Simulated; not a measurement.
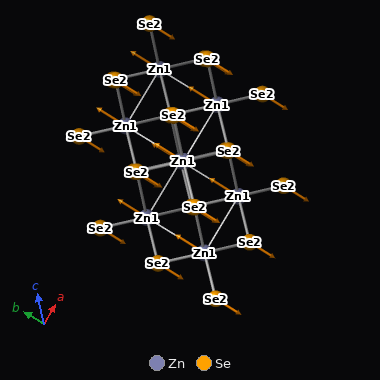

The system is ZnSe (F-43m, No. 216; 2 atoms in the cell); the picture shows the reference structure; orange arrows give the pattern of the mode. The energy is mapped over a normal mode and a strain (zone-centre modes of the 2-atom cell of this scan). First axis: amplitude of mode 4 (218 cm⁻¹), largest displacement in the unstrained cell. Second axis: equal normal strain along x, y and z. Nothing is relaxed (the pattern is fixed in fractional coordinates). The scan uses a 7 × 7 grid; 28 points were computed and 21 follow by symmetry. Points are written as (first, second). Energies are in meV per cell, from the lowest grid point. Computed with an electronic-structure code, DFT LDA, scalar-relativistic, plane waves, PAW. Settings: cutoff 520 eV, k-mesh 8×8×8, gaussian smearing 0.05 eV, no spin polarisation.

Its coordinates:

```yaml
crystal:
  lattice:
    - [0.00000, 2.78361, 2.78361]
    - [2.78361, 0.00000, 2.78361]
    - [2.78361, 2.78361, 0.00000]
  atoms:
    - { symbol: Zn, position: [0.00000, 0.00000, 0.00000] }
    - { symbol: Se, position: [0.75000, 0.75000, 0.75000] }
```

The input of one point:

```yaml
crystal:
  lattice:
    - [0.0, 2.7836096652, 2.7836096652]
    - [2.7836096652, 0.0, 2.7836096652]
    - [2.7836096652, 2.7836096652, 0.0]
  atoms:
    - { symbol: Zn, position: [0.0, 0.0, 0.0] }
    - { symbol: Se, position: [0.75, 0.75, 0.75] }
basis:
  ecutwfc: 520.0
kpoints:
  mp_grid: { grid: [8, 8, 8] }
hamiltonian:
  xc: lda
  pseudopotentials: { kind: paw, paw: { folder: soft_1 } }
scf:
  occupations: { method: gaussian, width: 0.05 }
output:
  forces: true
  stress: true
  eigenvalues: true
  write_density: true
  write_potential: true
  elf: true
  volumetric_format: npy
```

Range: amplitude of mode 4 (218 cm⁻¹), largest displacement in the unstrained cell from −0.076 to 0.076 Å; equal normal strain along x, y and z from −2.50 to 2.50 %.

Q: What will the energy surface look like?

A: The lowest grid point is at (0.000 Å, 0.00 %). It is the only kind of minimum in the scanned range. The highest grid point, (−0.076 Å, −2.50 %), lies 133 meV above the lowest. The gap on the k-mesh is 1.2 eV at the lowest point and runs from 0.8 to 1.6 eV over the map.

```tsv
second ↓, first →	−0.076	−0.051	−0.025	0.000	0.025	0.051	0.076
2.50	98	71	55	50	55	71	98
1.67	75	46	29	23	29	46	75
0.83	62	31	12	6	12	31	62
0.00	60	27	7	0	7	27	60
−0.83	70	35	13	6	13	35	70
−1.67	94	56	33	26	33	56	94
−2.50	133	92	68	59	68	92	133
```

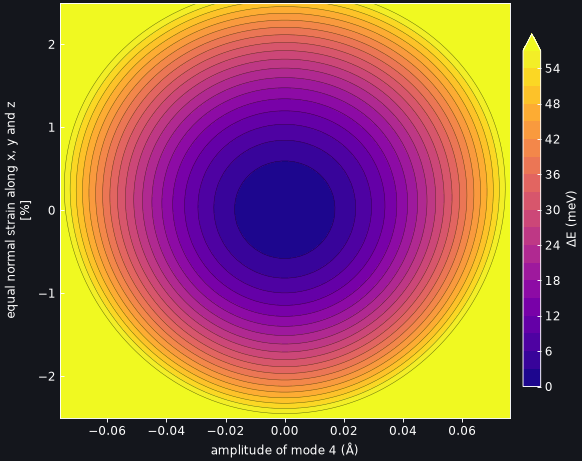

Drawn: filled contours, one colour for all values above the top of the scale. Between grid points the surface is interpolated.

Time for the 28 points that were run: 8.8 min on 1 thread of Arm Neoverse N1, on a shared host.
